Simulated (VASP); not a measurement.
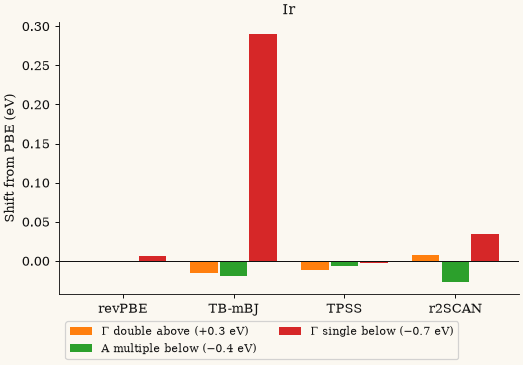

Levels near the Fermi level of hcp Ir, space group P6_3/mmc (No. 194), 2 atoms in the cell (a = 2.751 Å, c = 4.462 Å (hexagonal axes)), a metal, by five methods on one cell, as shifts from PBE. Each level is counted from the Fermi level of its run and named by k point, degeneracy (spin aside) and side; the legend gives its PBE energy.

### Which method departs most from PBE, and how?

TB-mBJ: it moves Γ double above by −0.02 eV, A multiple below by −0.02 eV and Γ single below by +0.29 eV. At these levels the other methods stay within 0.03 eV of PBE.

```
method  Γ double above (eV)  A multiple below (eV)  Γ single below (eV)
   PBE                 0.27                  −0.44                −0.72
revPBE                 0.27                  −0.44                −0.71
TB-mBJ                 0.26                  −0.46                −0.43
  TPSS                 0.26                  −0.45                −0.72
r2SCAN                 0.28                  −0.47                −0.69
```

Settings. PBE: VASP PAW PBE potentials, release 64 (Ir), 11×11×6 k mesh, 520 eV cutoff, Fermi-Dirac smearing of 0.05 eV (VASP). revPBE: VASP PAW PBE potentials, release 64 (Ir), 11×11×6 k mesh, 520 eV cutoff, Fermi-Dirac smearing of 0.05 eV (VASP). TB-mBJ: VASP PAW PBE potentials, release 64 (Ir), 11×11×6 k mesh, 520 eV cutoff, Fermi-Dirac smearing of 0.05 eV (VASP). TPSS: VASP PAW PBE potentials, release 64 (Ir), 11×11×6 k mesh, 520 eV cutoff, Fermi-Dirac smearing of 0.05 eV (VASP). r2SCAN: VASP PAW PBE potentials, release 64 (Ir), 11×11×6 k mesh, 520 eV cutoff, Fermi-Dirac smearing of 0.05 eV (VASP 6.6.1). No run carries moments or holds spin-orbit coupling.

Spin-orbit coupling is left out, which matters for Ir. This isn't the form of Ir at room conditions, which is fcc. revPBE, TB-mBJ, TPSS and r2SCAN: the PAW data sets were made with another functional. TB-mBJ: this is a model potential built to give gaps, with no total energy. The Fermi levels are those of this mesh and smearing.

Wall time of the runs with 2 atoms in the input: PBE single point, 19 s; revPBE band structure, 25 s; TB-mBJ band structure, 49 s; TPSS band structure, 1.9 min; r2SCAN band structure, 2 min. They ran on one MPI rank of Intel Xeon Platinum 8488C (Sapphire Rapids). Launch command: `mpirun -np 1 vasp_std > vasp.out`. This isn't a like-for-like benchmark. The hosts were shared, so the times are rough.
